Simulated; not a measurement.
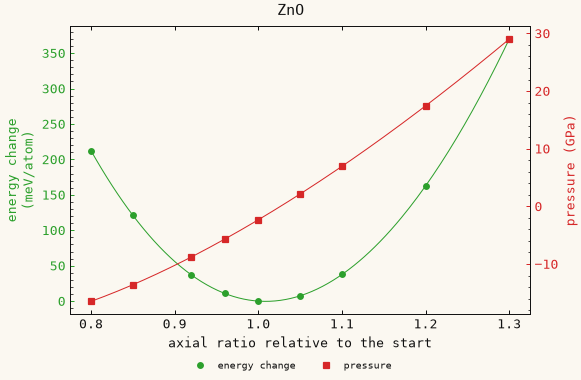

The figure shows the energy change and pressure against relative axial ratio for ZnO, space group P6_3/mmc (No. 194).

Structure:
```xyz
4
Lattice="3.2880 0.0000 0.0000 -1.6440 2.8475 0.0000 0.0000 0.0000 7.1304" Properties=species:S:1:pos:R:3 pbc="T T T"
Zn    0.0000    0.0000    5.3478
Zn    0.0000    0.0000    1.7826
O     0.0000    1.8983    1.7826
O     1.6440    0.9492    5.3478
```

How it was computed, with an electronic-structure code: deformation of a crystal at fixed volume, lengths along the axis scaled against those across it, fractional coordinates fixed, by plane-wave density functional theory with PAW datasets, free energies less that of the undisturbed cell, pressure positive in compression; scalar-relativistic. Level: PBE with D3(BJ), no spin polarisation.

```
       setting                              value
   wave cutoff                             420 eV
        k mesh                            12×12×4
   occupations                           Gaussian
smearing width                            0.05 eV
       k shift             (0, 0, 0) (mesh steps)
         start                           as given
          path                              axial
axis direction  (0, 0, 1) (Cartesian unit vector)
```

Question: Where is the energy change lowest, and are there other minima?

Answer: The lowest computed point is at relative axial ratio 1.00 (0 meV/atom), and no other minimum shows.

Question: Read off the course of the pressure.

Answer: It rises from −16.5 GPa at relative axial ratio 0.80 to 29.0 GPa at 1.30, and changes sign near 1.03.

Caveats: reference crystal is not relaxed; the atomic fractions, and in a volume scan the shape, are frozen while scaling, which makes layered, chain and framework solids too stiff.

The computed values:

```
axial ratio relative to the start  energy change (meV/atom)  pressure (GPa)
                             0.80                       212           -16.5
                             0.85                       121           -13.6
                             0.92                        37            -8.8
                             0.96                        11            -5.7
                             1.00                         0            -2.3
                             1.05                         7             2.1
                             1.10                        38             6.9
                             1.20                       163            17.4
                             1.30                       370            29.0
```

Cost: 9 of the runs behind this (PBE+D3(BJ) single point; inputs of 4 atoms) took 5 to 6.5 s of wall time each (median 5.4 s), on one thread (processor not recorded). Launch command: `dft run input.yaml --threads 1 --pin off --max-ram 1228MiB --backend cpu --events-out ev --progress --plain --runs-dir out`. The program was a development build.
